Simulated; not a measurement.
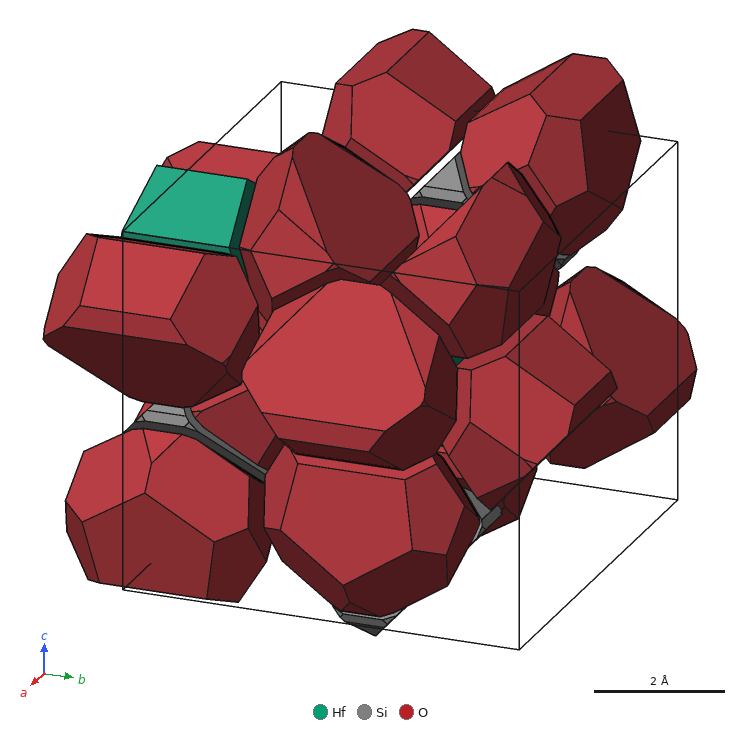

Computed Voronoi cells of the atoms in the unit cell of HfSiO₄ (space group I4_1/amd (No. 141), a = 6.582 Å, b = 6.582 Å, c = 5.966 Å, α = 90.00°, β = 90.00°, γ = 90.00°), coloured by the element inside, shrunk a little to part them. Source: coordinates from a relaxation with DFT, PBEsol, plane waves, PAW.

```csv
site,Wyckoff,x,y,z
Hf,4a,0.0000,0.0000,0.0000
Si,4b,0.5000,0.0000,0.2500
O,16h,0.0000,0.8152,0.3181
```

Rank the elements by the mean volume of their Voronoi cells.

O: 12.1 Å³ per atom, 75 % of the volume; Hf: 8.6 Å³ per atom, 13 % of the volume; Si: 7.4 Å³ per atom, 12 % of the volume. The partition uses no radii, so it reflects positions alone and not ionic sizes.

The PBEsol relaxation behind this (12 atoms in its input) needed 54 s on one NVIDIA H100 GPU, with 2 threads of AMD EPYC 7R13 (Zen 3). The host was shared, so the time is rough. The program was a development build.
